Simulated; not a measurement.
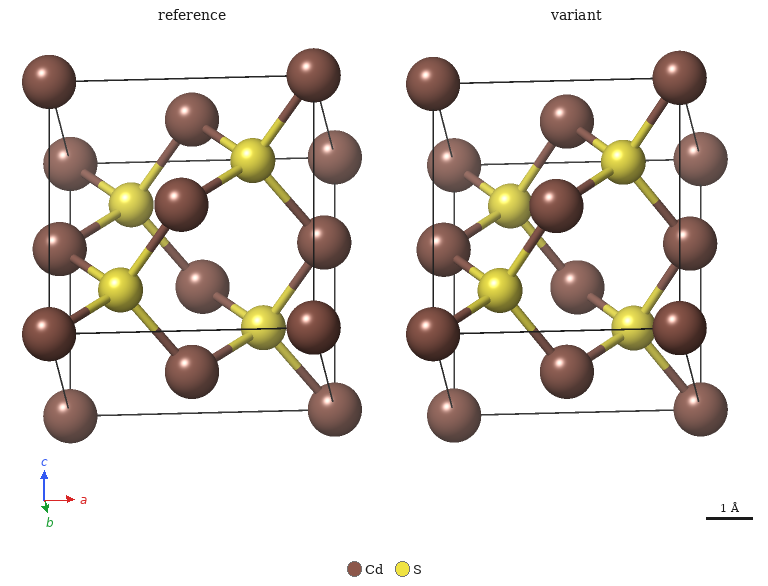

Left: a symmetric starting cell of CdS. Right: the same structure after one change, at the same scale. The picture is a ball-and-stick view of the conventional cell (4 times the calculation's cell), seen from a free direction. Lengths and directions refer to the drawn axes.

Level of theory: DFT PBEsol, scalar-relativistic, plane waves, PAW. Settings: plane-wave cutoff 420 eV; k-point mesh 8 × 8 × 8; occupations gaussian; smearing width 0.02 eV; no spin polarisation.

Q: What distinguishes the right structure from the left one?

A: The cell is strained by −6.8 % along a and −0.8 % across it (volume −8.3 %), the atoms keeping their fractional coordinates. No relaxation follows. The starting cell wasn't computed here and needn't be at equilibrium, so the pressure needn't be due to the change alone.

Q: And its effect?

A: The pressure is 6.5 GPa (not all of it need come from the change, since the unchanged cell can be under pressure at this level too). The principal stresses (compression positive) are 6.9 GPa along a and 6.4 GPa across it. All forces vanish by symmetry. Near-neighbour distances before and after: Cd–S 2.520 → 2.450 Å. The space group (tolerance 0.01 Å) goes from F-43m (No. 216) to I-4m2 (No. 119).

The PBEsol single point behind this (2 atoms in its input) took 3.8 s on one thread (processor not recorded). The command was `dft run input.yaml --threads 1 --pin off --max-ram 1331MiB --backend cpu --events-out ev --progress --plain --runs-dir out`. The program was a development build.
